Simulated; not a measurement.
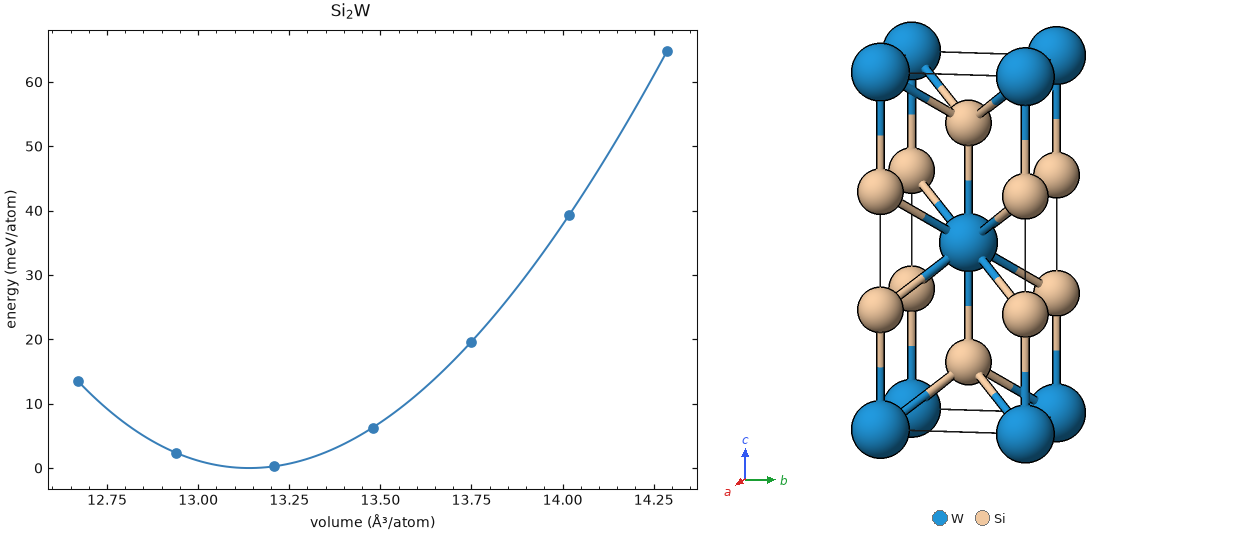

The picture above shows the energy against volume for Si₂W, space group I4/mmm (No. 139). The conventional cell is drawn beside the plot.

The given structure:
```
W Si
1.0
    -1.60690    1.60690    3.91495
     1.60690   -1.60690    3.91495
     1.60690    1.60690   -3.91495
W Si
1 2
Cartesian
  0.0000 0.0000 0.0000
  0.0000 0.0000 5.2092
  0.0000 0.0000 2.6207
```

Method: all-electron LAPW DFT, no spin polarisation; energies at scaled volumes of the given cell, shape and fractions fixed, counted from the fit's minimum, third-order Birch-Murnaghan fit. Level: LDA.

```
         setting                                   value
          k mesh                                12×12×12
     occupations                             Fermi–Dirac
  smearing width                                 0.05 eV
      potentials  all electron LAPW, scalar relativistic
program settings               basis error eV/atom 0.002
```

This calculation gives: equilibrium volume 13.14 Å³/atom and bulk modulus 241 GPa.

Now W is replaced by Mo on all its sites, which gives Si₂Mo in the same structure. How do these quantities change?

The equilibrium volume falls from 13.14 to 13.04 Å³/atom (−0.8 %) and the bulk modulus falls from 241 to 229 GPa (−5.0 %).

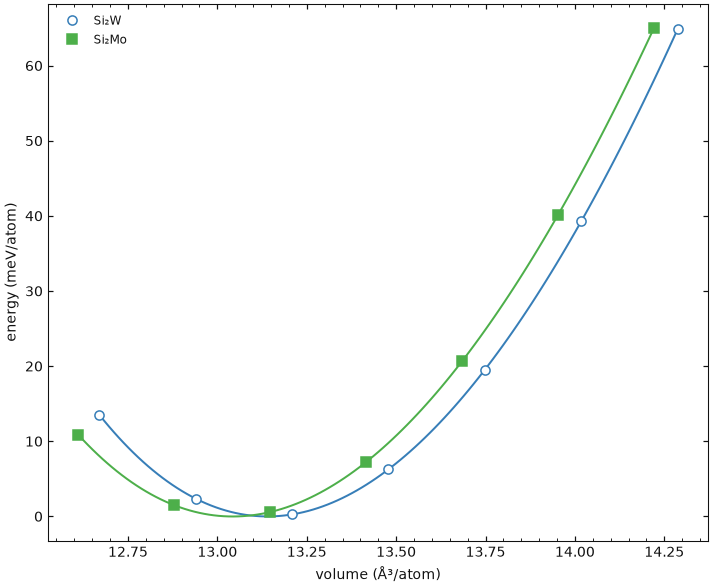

The two results together.

For both, limits of the calculation: the atomic fractions, and in a volume scan the shape, are frozen while scaling, which makes layered, chain and framework solids too stiff.

V0 and the bulk modulus come from third-order Birch–Murnaghan fits.

Of two timed runs behind this (LDA equation of state; inputs of 3 atoms), the shorter took 53 s of wall time and the longer 99 s, on 2 threads of AMD EPYC 9R45 (Zen 5) or Intel Xeon Platinum 8488C (Sapphire Rapids). The hosts were shared, so the times are rough. The program was a development build.
